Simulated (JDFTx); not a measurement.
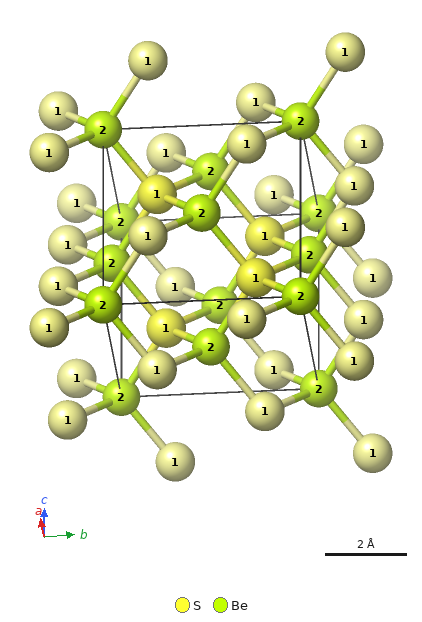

Figure 1. The structure (ball-and-stick view of the cell 4 times as large as that of the calculation, set on its symmetry axes, seen at an oblique angle; neighbours outside the cell are drawn fainter; atoms are numbered from 1 in the order of the input). Near neighbours in the crystal (not all of them lie inside the picture): S has 4 Be at 2.14 Å; Be has 4 S at 2.14 Å.

Single-point calculation at one volume of an equation of state, with input and output: BeS

The run: single-point calculation at one volume of an equation of state of BeS (F-43m, 2 atoms in the cell). Method and program: Kohn-Sham DFT of a periodic cell, PBE, PseudoDojo-SR-PBE-0.5-standard, no spin polarisation (JDFTx 1.7.0 (patched build)).

The structure derives from an entry of the Crystallography Open Database. It belongs to a series of runs on one base structure; here: volume scaled by 1.06.

Log:
```
*************** JDFTx 1.7.0 (patched build) ***************

Input parsed successfully to the following command list (including defaults):
[... the input with its defaults ...]

---------- Setting up symmetries ----------

Found 48 point-group symmetries of the bravais lattice
Found 24 space-group symmetries with basis
Applied RMS atom displacement 0 bohrs to make symmetries exact.

---------- Initializing the Grid ----------
R =
[            0      4.67246      4.67246  ]
[      4.67246            0      4.67246  ]
[      4.67246      4.67246            0  ]
unit cell volume = 204.018
G =
[  -0.672363   0.672363   0.672363  ]
[   0.672363  -0.672363   0.672363  ]
[   0.672363   0.672363  -0.672363  ]
Minimum fftbox size, Smin = [  56  56  56  ]
Chosen fftbox size, S = [  56  56  56  ]

---------- Initializing tighter grid for wavefunction operations ----------
R =
[            0      4.67246      4.67246  ]
[      4.67246            0      4.67246  ]
[      4.67246      4.67246            0  ]
unit cell volume = 204.018
G =
[  -0.672363   0.672363   0.672363  ]
[   0.672363  -0.672363   0.672363  ]
[   0.672363   0.672363  -0.672363  ]
Minimum fftbox size, Smin = [  40  40  40  ]
Chosen fftbox size, S = [  40  40  40  ]

---------- Exchange Correlation functional ----------
Initalized PBE GGA exchange.
Initalized PBE GGA correlation.

---------- Setting up pseudopotentials ----------
Width of ionic core gaussian charges (only for fluid interactions / plotting) set to 0

Reading pseudopotential file 'pseudo/S.upf':
  'S' pseudopotential, 'PBE' functional
  Generated using ONCVPSP code by D. R. Hamann
  6 valence electrons, 2 orbitals, 6 projectors, 1001 radial grid points, with lMax = 2
    3S    l: 0   occupation:  2.0   eigenvalue: -0.634163
    3P    l: 1   occupation:  4.0   eigenvalue: -0.257567
  Core radius for overlap checks: 1.43 bohrs.

Reading pseudopotential file 'pseudo/Be.upf':
  'Be' pseudopotential, 'PBE' functional
  Generated using ONCVPSP code by D. R. Hamann
  4 valence electrons, 2 orbitals, 4 projectors, 1001 radial grid points, with lMax = 1
    1S    l: 0   occupation:  2.0   eigenvalue: -3.903257
    2S    l: 0   occupation:  2.0   eigenvalue: -0.206153
  Core radius for overlap checks: 1.30 bohrs.

Initialized 2 species with 2 total atoms.

Folded 1 k-points by 9x9x9 to 729 k-points.

---------- Setting up k-points, bands, fillings ----------
Adding inversion symmetry to k-mesh for non-inversion-symmetric unit cell.
Reduced to 35 k-points under symmetry.
Computing the number of bands and number of electrons
Calculating initial fillings.
nElectrons:  10.000000   nBands: 10   nStates: 35

----- Setting up reduced wavefunction bases (one per k-point) -----
average nbasis = 2843.903 , ideal nbasis = 2844.073

---------- Setting up ewald sum ----------
Optimum gaussian width for ewald sums = 2.122152 bohr.
Real space sum over 1331 unit cells with max indices [  5  5  5  ]
Reciprocal space sum over 2197 terms with max indices [  6  6  6  ]

---------- Allocating electronic variables ----------
Initializing wave functions:  linear combination of atomic orbitals
Note: number of bands (10) exceeds available atomic orbitals (6)
S pseudo-atom occupations:   s ( 2 )  p ( 4 )
Be pseudo-atom occupations:   s ( 2 2 )
	FillingsUpdate:  mu: +0.300000000  nElectrons: 10.000000
LCAOMinimize: Iter:   0  F: -24.1207328431356629  |grad|_K:  4.008e-03  alpha:  1.000e+00
	FillingsUpdate:  mu: +0.300000000  nElectrons: 10.000000
LCAOMinimize: Iter:   1  F: -24.1395581558990955  |grad|_K:  1.105e-04  alpha:  6.486e-01  linmin: -1.273e-02  cgtest:  1.566e-02
	FillingsUpdate:  mu: +0.300000000  nElectrons: 10.000000
[... 4 lines of inner loops ...]
	FillingsUpdate:  mu: +0.300000000  nElectrons: 10.000000
LCAOMinimize: Iter:   4  F: -24.1395782626704616  |grad|_K:  4.171e-09  alpha:  6.732e-01  linmin: -3.431e-02  cgtest:  9.472e-02
LCAOMinimize: Encountered beta<0, resetting CG.
LCAOMinimize: Converged (|Delta F|<1.000000e-06 for 2 iters).

-------- Electronic minimization -----------
Will mix electronic density at each iteration.
	FillingsUpdate:  mu: +0.300000000  nElectrons: 10.000000
	FillingsUpdate:  mu: +0.248915388  nElectrons: 10.000000
SCF: Cycle:  0   F: -24.250204171938101   dF: -1.106e-01   |Residual|: 1.784e-01   |deigs|: 2.179e-01
	FillingsUpdate:  mu: +0.244073658  nElectrons: 10.000000
SCF: Cycle:  1   F: -24.287761142574162   dF: -3.756e-02   |Residual|: 6.087e-02   |deigs|: 2.918e-02
	FillingsUpdate:  mu: +0.246915493  nElectrons: 10.000000
SCF: Cycle:  2   F: -24.291478331826383   dF: -3.717e-03   |Residual|: 1.605e-02   |deigs|: 1.499e-02
	FillingsUpdate:  mu: +0.248654815  nElectrons: 10.000000
SCF: Cycle:  3   F: -24.291590530163411   dF: -1.122e-04   |Residual|: 3.053e-03   |deigs|: 4.369e-03
	FillingsUpdate:  mu: +0.249282120  nElectrons: 10.000000
SCF: Cycle:  4   F: -24.291599088792005   dF: -8.559e-06   |Residual|: 1.387e-03   |deigs|: 1.166e-03
	FillingsUpdate:  mu: +0.249527554  nElectrons: 10.000000
SCF: Cycle:  5   F: -24.291600729854792   dF: -1.641e-06   |Residual|: 2.241e-04   |deigs|: 2.467e-04
	FillingsUpdate:  mu: +0.249544262  nElectrons: 10.000000
SCF: Cycle:  6   F: -24.291601028923857   dF: -2.991e-07   |Residual|: 1.066e-04   |deigs|: 1.528e-04
	FillingsUpdate:  mu: +0.249562745  nElectrons: 10.000000
SCF: Cycle:  7   F: -24.291601143816031   dF: -1.149e-07   |Residual|: 4.629e-05   |deigs|: 3.664e-04
	FillingsUpdate:  mu: +0.249573665  nElectrons: 10.000000
SCF: Cycle:  8   F: -24.291601179029300   dF: -3.521e-08   |Residual|: 1.158e-05   |deigs|: 1.381e-04
	FillingsUpdate:  mu: +0.249572168  nElectrons: 10.000000
SCF: Cycle:  9   F: -24.291601192123377   dF: -1.309e-08   |Residual|: 6.980e-06   |deigs|: 1.140e-04
	FillingsUpdate:  mu: +0.249572422  nElectrons: 10.000000
SCF: Cycle: 10   F: -24.291601196944118   dF: -4.821e-09   |Residual|: 4.653e-06   |deigs|: 3.702e-05
	FillingsUpdate:  mu: +0.249572415  nElectrons: 10.000000
SCF: Cycle: 11   F: -24.291601198590115   dF: -1.646e-09   |Residual|: 3.553e-06   |deigs|: 2.493e-05
	FillingsUpdate:  mu: +0.249572453  nElectrons: 10.000000
SCF: Cycle: 12   F: -24.291601199220153   dF: -6.300e-10   |Residual|: 5.320e-06   |deigs|: 1.435e-04
	FillingsUpdate:  mu: +0.249572234  nElectrons: 10.000000
SCF: Cycle: 13   F: -24.291601199438045   dF: -2.179e-10   |Residual|: 3.016e-06   |deigs|: 3.464e-04
SCF: Converged (|Delta E|<1.000000e-09 for 2 iters).

Setting wave functions to eigenvectors of Hamiltonian

# Stress tensor in Cartesian coordinates [Eh/a0^3]:
[  0.000119072            0            0  ]
[            0  0.000119072            0  ]
[            0            0  0.000119072  ]

# Ionic positions in lattice coordinates:
ion S   0.750000000000000   0.750000000000000   0.750000000000000 1
ion Be   0.000000000000000   0.000000000000000   0.000000000000000 1

# Forces in Cartesian coordinates:
force S   0.000000000000000  -0.000000000000000   0.000000000000000 1
force Be  -0.000000000000000   0.000000000000000  -0.000000000000000 1

# Energy components:
   Eewald =      -14.8158335841520756
       EH =        3.8721075694316891
     Eloc =      -13.6630856282516309
      Enl =       -7.3502446003172262
      Exc =       -5.5815904637148153
 Exc_core =        0.7449992375297125
       KE =       12.5020462700363062
-------------------------------------
     Etot =      -24.2916011994380447
       TS =        0.0000000000000005
-------------------------------------
        F =      -24.2916011994380447

IonicMinimize: Iter:   0  F: -24.291601199438045  |grad|_K:  2.132e-36
IonicMinimize: Converged (|grad|_K<1.000000e-04).

#--- Lowdin population analysis ---
# oxidation-state S -1.069
# oxidation-state Be +1.377

Dumping 'run.eigStats' ...
	eMin: -3.463802 at state 1 ( [ +0.000000 +0.000000 +0.111111 ] spin 0 )
	HOMO: +0.179097 at state 0 ( [ +0.000000 +0.000000 +0.000000 ] spin 0 )
	mu  : +0.249572
	LUMO: +0.301220 at state 23 ( [ +0.000000 +0.444444 +0.444444 ] spin 0 )
	eMax: +0.707767 at state 23 ( [ +0.000000 +0.444444 +0.444444 ] spin 0 )
	HOMO-LUMO gap: +0.122123
	Optical gap  : +0.198650 at state 0 ( [ +0.000000 +0.000000 +0.000000 ] spin 0 )
Done!
```

This output came from the following input.

Input:
```
lattice \
    0.0000000000     4.6724632948     4.6724632948 \
    4.6724632948     0.0000000000     4.6724632948 \
    4.6724632948     4.6724632948     0.0000000000
coords-type Lattice
ion S      0.7500000000     0.7500000000     0.7500000000 1
ion Be     0.0000000000     0.0000000000     0.0000000000 1

ion-species pseudo/S.upf
ion-species pseudo/Be.upf
elec-cutoff 44 352
elec-ex-corr gga-PBE
kpoint-folding 9 9 9
elec-smearing Fermi 0.0018374661
elec-n-bands 10
electronic-SCF nIterations 100 energyDiffThreshold 1e-09
electronic-minimize nIterations 30 energyDiffThreshold 1e-7
forces-output-coords Cartesian

dump-name run.$VAR
dump End Ecomponents EigStats BandEigs Kpoints Forces Stress
```

Command:
```bash
jdftx -c 1 -i BeS.in -o BeS.out
```

Results in brief:

```json
{"quantity": "outcome", "value": "converged"}
{"quantity": "space group (tolerance 0.01 Å)", "value": "F-43m (216)"}
{"quantity": "electrons treated", "value": "10"}
{"quantity": "free energy", "value": "−661.0081 eV"}
{"quantity": "gap on the k-point mesh", "value": "3.32 eV"}
{"quantity": "pressure", "value": "−3.50 GPa"}
{"quantity": "largest force (length of the vector)", "value": "under 0.001 eV/Å"}
{"quantity": "hardware", "value": "1 thread of Arm Neoverse N1, 24 GiB of memory available, shared host"}
{"quantity": "wall time", "value": "86 s"}
{"quantity": "peak memory", "value": "0.11 GiB"}
```
